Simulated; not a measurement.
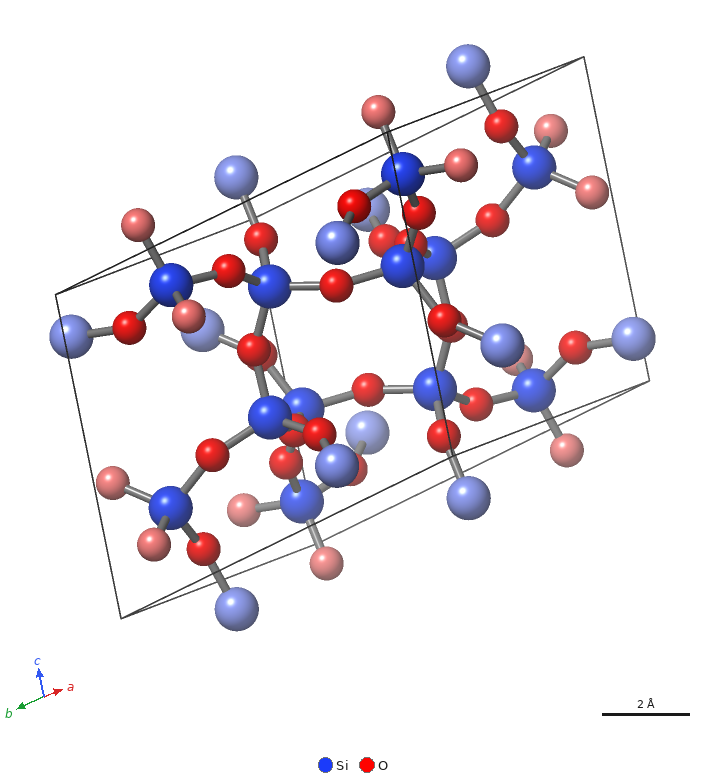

The structure as given in the input (ball-and-stick view of the cell of the calculation, seen at an oblique angle; neighbours outside the cell are drawn fainter). Near neighbours in the crystal (not all of them lie inside the picture): Si has 4 O at 1.61 Å; O has 2 Si at 1.61 Å.

## Field-gradient calculation of SiO$_{2}$ (part 1 of 2)

System: SiO$_{2}$ (36 atoms in the cell).
Method: DFT, PBE, plane waves, PAW, no spin polarisation.

The structure derives from a Materials Project entry. Some settings of this run were made unusual or wrong on purpose.

Output:
```
Engine: dft, aarch64-unknown-linux-gnu
Pseudopotentials: kind: paw
Pseudopotential: Si, paw, valence charge 4, recommended cutoff 420 eV (normal), Si.paw
Pseudopotential: O, paw, valence charge 6, recommended cutoff 420 eV (normal), O.paw
Functional definition: PBE
  parameter kappa = 0.804
  parameter beta = 0.06672455060314922
  exchange = pbe_x(kappa = kappa, mu = beta*pi^2/3)
  correlation = pbe_c(beta = beta)
Crystal: 36 atoms, lattice volume = 519.886 Å³
Basis set: ecut = 420 eV, 10149 PW (Γ), exchange–correlation on 120×120×120 points (8 copies of the dense FFT grid, shifted against one another)
Bands: 132, of which v1, the nominal top of the filled ones, is band 96 counted from 1 (95 counted from 0)
Symmetry: 48 space group operations
Space group: Ia-3d (ITA 230), of the structure as read, at distance tolerance 8.0e-5 Å
k-points: 8 of 64
Non-local potential: Si, projectors of the file, l = 0: 2, l = 1: 2, l = 2: 2
Non-local potential: O, projectors of the file, l = 0: 2, l = 1: 2, l = 2: 1
PAW form: soft (Blöchl's): semilocal exchange-correlation on the pseudo side does not see the compensation charge
PAW one-centre angular grid: Si, 110 points (default); XC on 64 Gauss nodes
PAW one-centre angular grid: O, 110 points (default); XC on 64 Gauss nodes
Initial density: superposition of atomic densities (neutral atoms: chi_scale 0, normalization atom), corrected by the library's trained network
Initial wavefunctions: pseudopotential atomic-orbital guess
Functional: x = pbe(κ = 0.804, μ = 0.2195149727645171), c = pbe(β = 0.06672455060314922)
SCF iter   1: F=—  HF=-21288.621169 eV  |F-HF|=—  |Δ(HF+E_count)|=         —  Δρ=1.38e-3  dr2=5.27e-3  ethr=1.77e-3  ⟨swp⟩=4.1  Hψ=4267  notcnv=0  defer=259
preconditioner: auto → Resta (q_TF=auto, 2.311 Å⁻¹)  ε∞=2.8  [insulator: Δε(μ)=5.813 eV  Ē_g=16.785 eV  n_scr=86 (ndim 8)  ℏωp=22.6 eV  f_vac=0.227  ε∞_Penn≈2.8]
SCF iter   2: F=—  HF=-21288.627979 eV  |F-HF|=—  |Δ(HF+E_count)|=   6.81e-3  Δρ=5.32e-4  dr2=4.02e-4  ethr=2.74e-6  ⟨swp⟩=2.4  Hψ=1877  notcnv=0  defer=265
SCF iter   3: F=—  HF=-21288.629900 eV  |F-HF|=—  |Δ(HF+E_count)|=   1.92e-3  Δρ=2.25e-4  dr2=1.01e-4  ethr=2.09e-7  ⟨swp⟩=2.0  Hψ=1405  notcnv=0  defer=265
SCF iter   4: F=—  HF=-21288.630392 eV  |F-HF|=—  |Δ(HF+E_count)|=   4.92e-4  Δρ=3.02e-5  dr2=4.48e-6  ethr=5.27e-8  ⟨swp⟩=2.0  Hψ=1597  notcnv=0  defer=265
SCF iter   5: F=—  HF=-21288.630252 eV  |F-HF|=—  |Δ(HF+E_count)|=   1.40e-4  Δρ=6.53e-6  dr2=3.31e-7  ethr=2.33e-9  ⟨swp⟩=2.1  Hψ=1445  notcnv=0  defer=252
SCF iter   6: F=-21288.630252 eV  HF=-21288.630252 eV  |F-HF|=1.84e-8  |Δ(HF+E_count)|=   3.78e-7  Δρ=1.51e-6  dr2=1.53e-8  ethr=5.21e-11  ⟨swp⟩=17.5  Hψ=7207  notcnv=0
SCF 1 converged in 6 iterations: F = -21288.630252 eV  dr2 = 1.53e-8
  greatest PAW one-centre occupation: 0.862 electrons in one spin orbital (limit 2), on the O atom at site 29 (counted from 0), in its partial waves of l = 0
SCF converged after 6 iterations
Free energy (F): -21288.630252 eV
Harris-Foulkes:  -21288.630252 eV  (|F-HF|=1.84e-8)
Internal energy: -21288.630252 eV  (E = F + TS)
E sigma→0 (E₀):  -21288.630252 eV
Fermi energy:    1.171241 eV
--- Per-component energies (eV) ---
  E_band       = -1068.128282
  E_kinetic    = 4838.360234
  E_local      = -13607.700327  (includes V_loc(G=0)·N_el)
  E_nonlocal   = 1444.442711
  E_hartree    = 5012.369379
  E_xc         = -2452.090376
  E_vxc        = -2846.203075  (∫ρ·V_xc dr)
  E_paw        = -9977.423457  (= ΣΔE_a)
  E_vpaw       = -921.825642  (= ΣTr[D̂ρ^β])
  E_aug_tail   = 0.062899  (compensation charges beyond the density's cutoff)
  E_ewald      = -6546.651316
  E_smearing   = -0.000000  (= −TS)
  E_closure    = -0.000000  (closes the sum)
  Σ components = -21288.630252   (vs F -21288.630252, Δ=0.00e0)
--- Forces (eV/Å), atoms counted from 1 ---
  atom   1  Si     0.00000000     0.00000000     0.00000000
  atom   2  Si    -0.00000000     0.00000000     0.00000000
  atom   3  Si    -0.00000000     0.00000000     0.00000000
  atom   4  Si     0.00000000     0.00000000    -0.00000000
  atom   5  Si    -0.00000000     0.00000000     0.00000000
  atom   6  Si    -0.00000000    -0.00000000     0.00000000
  atom   7  Si     0.00000000    -0.00000000     0.00000000
  atom   8  Si    -0.00000000     0.00000000    -0.00000000
  atom   9  Si    -0.00000000     0.00000000     0.00000000
  atom  10  Si    -0.00000000    -0.00000000    -0.00000000
  atom  11  Si    -0.00000000    -0.00000000    -0.00000000
  atom  12  Si     0.00000000     0.00000000    -0.00000000
  atom  13  O     -0.00000000    -0.18890774    -0.18890774
  atom  14  O      0.18890774     0.00000000     0.18890774
  atom  15  O      0.00000000     0.18890774    -0.18890774
  atom  16  O      0.18890774    -0.00000000    -0.18890774
  atom  17  O     -0.18890774    -0.18890774     0.00000000
  atom  18  O     -0.00000000    -0.18890774     0.18890774
  atom  19  O      0.18890774     0.18890774     0.00000000
  atom  20  O      0.18890774    -0.00000000    -0.18890774
  atom  21  O     -0.18890774    -0.00000000    -0.18890774
  atom  22  O     -0.18890774    -0.18890774    -0.00000000
  atom  23  O     -0.00000000    -0.18890774     0.18890774
  atom  24  O     -0.18890774     0.00000000     0.18890774
  atom  25  O      0.18890774    -0.18890774    -0.00000000
  atom  26  O     -0.18890774     0.18890774     0.00000000
  atom  27  O      0.18890774    -0.18890774     0.00000000
  atom  28  O     -0.18890774    -0.00000000    -0.18890774
  atom  29  O     -0.18890774     0.18890774    -0.00000000
  atom  30  O      0.18890774    -0.00000000     0.18890774
  atom  31  O      0.00000000     0.18890774    -0.18890774
  atom  32  O     -0.18890774     0.00000000     0.18890774
  atom  33  O      0.00000000     0.18890774     0.18890774
  atom  34  O     -0.00000000    -0.18890774    -0.18890774
  atom  35  O      0.18890774     0.18890774    -0.00000000
  atom  36  O      0.00000000     0.18890774     0.18890774
  max |Σ_I F_I| component: 1.67e-16 eV/Å
--- Stress (GPa, compression-positive) ---
        4.657714      -0.000000       0.000000
        0.000000       4.657714      -0.000000
        0.000000      -0.000000       4.657714
  P = ⅓ Tr σ = 4.6577 GPa (46.577 kbar)
--- PAW observables at the nuclei: V_zz in 10²¹ V/m², potentials from the cell's mean, atoms counted from 1 ---
  atom   1  Si V_zz =    +0.821693   η = 0.0000   by run symmetry: allowed
            electrostatic potential = -1353.640217 V   contact ρ = 12801.042150 e/Å³
  atom   2  Si V_zz =    +0.821693   η = 0.0000   by run symmetry: allowed
            electrostatic potential = -1353.640217 V   contact ρ = 12801.042150 e/Å³
  atom   3  Si V_zz =    +0.821693   η = 0.0000   by run symmetry: allowed
            electrostatic potential = -1353.640217 V   contact ρ = 12801.042150 e/Å³
  atom   4  Si V_zz =    +0.821693   η = 0.0000   by run symmetry: allowed
            electrostatic potential = -1353.640217 V   contact ρ = 12801.042150 e/Å³
  atom   5  Si V_zz =    +0.821693   η = 0.0000   by run symmetry: allowed
            electrostatic potential = -1353.640217 V   contact ρ = 12801.042150 e/Å³
  atom   6  Si V_zz =    +0.821693   η = 0.0000   by run symmetry: allowed
            electrostatic potential = -1353.640217 V   contact ρ = 12801.042150 e/Å³
  atom   7  Si V_zz =    +0.821693   η = 0.0000   by run symmetry: allowed
            electrostatic potential = -1353.640217 V   contact ρ = 12801.042150 e/Å³
  atom   8  Si V_zz =    +0.821693   η = 0.0000   by run symmetry: allowed
            electrostatic potential = -1353.640217 V   contact ρ = 12801.042150 e/Å³
  atom   9  Si V_zz =    +0.821693   η = 0.0000   by run symmetry: allowed
            electrostatic potential = -1353.640217 V   contact ρ = 12801.042150 e/Å³
  atom  10  Si V_zz =    +0.821693   η = 0.0000   by run symmetry: allowed
            electrostatic potential = -1353.640217 V   contact ρ = 12801.042150 e/Å³
  atom  11  Si V_zz =    +0.821693   η = 0.0000   by run symmetry: allowed
            electrostatic potential = -1353.640217 V   contact ρ = 12801.042150 e/Å³
  atom  12  Si V_zz =    +0.821693   η = 0.0000   by run symmetry: allowed
            electrostatic potential = -1353.640217 V   contact ρ = 12801.042150 e/Å³
  atom  13  O  V_zz =    +9.491048   η = 0.0957   by run symmetry: allowed   C_q = -5.8704 MHz
            electrostatic potential = -617.982220 V   contact ρ = 2153.345932 e/Å³
  atom  14  O  V_zz =    +9.491048   η = 0.0957   by run symmetry: allowed   C_q = -5.8704 MHz
            electrostatic potential = -617.982220 V   contact ρ = 2153.345932 e/Å³
  atom  15  O  V_zz =    +9.491048   η = 0.0957   by run symmetry: allowed   C_q = -5.8704 MHz
            electrostatic potential = -617.982220 V   contact ρ = 2153.345932 e/Å³
  atom  16  O  V_zz =    +9.491048   η = 0.0957   by run symmetry: allowed   C_q = -5.8704 MHz
            electrostatic potential = -617.982220 V   contact ρ = 2153.345932 e/Å³
  atom  17  O  V_zz =    +9.491048   η = 0.0957   by run symmetry: allowed   C_q = -5.8704 MHz
            electrostatic potential = -617.982220 V   contact ρ = 2153.345932 e/Å³
  atom  18  O  V_zz =    +9.491048   η = 0.0957   by run symmetry: allowed   C_q = -5.8704 MHz
            electrostatic potential = -617.982220 V   contact ρ = 2153.345932 e/Å³
  atom  19  O  V_zz =    +9.491048   η = 0.0957   by run symmetry: allowed   C_q = -5.8704 MHz
            electrostatic potential = -617.982220 V   contact ρ = 2153.345932 e/Å³
  atom  20  O  V_zz =    +9.491048   η = 0.0957   by run symmetry: allowed   C_q = -5.8704 MHz
            electrostatic potential = -617.982220 V   contact ρ = 2153.345932 e/Å³
  atom  21  O  V_zz =    +9.491048   η = 0.0957   by run symmetry: allowed   C_q = -5.8704 MHz
            electrostatic potential = -617.982220 V   contact ρ = 2153.345932 e/Å³
  atom  22  O  V_zz =    +9.491048   η = 0.0957   by run symmetry: allowed   C_q = -5.8704 MHz
            electrostatic potential = -617.982220 V   contact ρ = 2153.345932 e/Å³
  atom  23  O  V_zz =    +9.491048   η = 0.0957   by run symmetry: allowed   C_q = -5.8704 MHz
            electrostatic potential = -617.982220 V   contact ρ = 2153.345932 e/Å³
  atom  24  O  V_zz =    +9.491048   η = 0.0957   by run symmetry: allowed   C_q = -5.8704 MHz
            electrostatic potential = -617.982220 V   contact ρ = 2153.345932 e/Å³
  atom  25  O  V_zz =    +9.491048   η = 0.0957   by run symmetry: allowed   C_q = -5.8704 MHz
            electrostatic potential = -617.982220 V   contact ρ = 2153.345932 e/Å³
  atom  26  O  V_zz =    +9.491048   η = 0.0957   by run symmetry: allowed   C_q = -5.8704 MHz
            electrostatic potential = -617.982220 V   contact ρ = 2153.345932 e/Å³
  atom  27  O  V_zz =    +9.491048   η = 0.0957   by run symmetry: allowed   C_q = -5.8704 MHz
            electrostatic potential = -617.982220 V   contact ρ = 2153.345932 e/Å³
  atom  28  O  V_zz =    +9.491048   η = 0.0957   by run symmetry: allowed   C_q = -5.8704 MHz
            electrostatic potential = -617.982220 V   contact ρ = 2153.345932 e/Å³
  atom  29  O  V_zz =    +9.491048   η = 0.0957   by run symmetry: allowed   C_q = -5.8704 MHz
            electrostatic potential = -617.982220 V   contact ρ = 2153.345932 e/Å³
  atom  30  O  V_zz =    +9.491048   η = 0.0957   by run symmetry: allowed   C_q = -5.8704 MHz
            electrostatic potential = -617.982220 V   contact ρ = 2153.345932 e/Å³
  atom  31  O  V_zz =    +9.491048   η = 0.0957   by run symmetry: allowed   C_q = -5.8704 MHz
            electrostatic potential = -617.982220 V   contact ρ = 2153.345932 e/Å³
  atom  32  O  V_zz =    +9.491048   η = 0.0957   by run symmetry: allowed   C_q = -5.8704 MHz
            electrostatic potential = -617.982220 V   contact ρ = 2153.345932 e/Å³
  atom  33  O  V_zz =    +9.491048   η = 0.0957   by run symmetry: allowed   C_q = -5.8704 MHz
            electrostatic potential = -617.982220 V   contact ρ = 2153.345932 e/Å³
  atom  34  O  V_zz =    +9.491048   η = 0.0957   by run symmetry: allowed   C_q = -5.8704 MHz
            electrostatic potential = -617.982220 V   contact ρ = 2153.345932 e/Å³
  atom  35  O  V_zz =    +9.491048   η = 0.0957   by run symmetry: allowed   C_q = -5.8704 MHz
            electrostatic potential = -617.982220 V   contact ρ = 2153.345932 e/Å³
  atom  36  O  V_zz =    +9.491048   η = 0.0957   by run symmetry: allowed   C_q = -5.8704 MHz
            electrostatic potential = -617.982220 V   contact ρ = 2153.345932 e/Å³
--- Band table (eV; the first three rows and the last of 8) ---
```

Cost: of two timed runs behind this (inputs of 36 atoms), the shorter took 63 s of wall time and the longer 69 s, on one thread of Arm Neoverse V1. Launch command: `dft run input.yaml --threads 1 --pin off --max-ram 2560MiB --backend cpu --events-out ev --progress --plain --runs-dir out`. The hosts were shared, so the times are rough. The program was a development build.
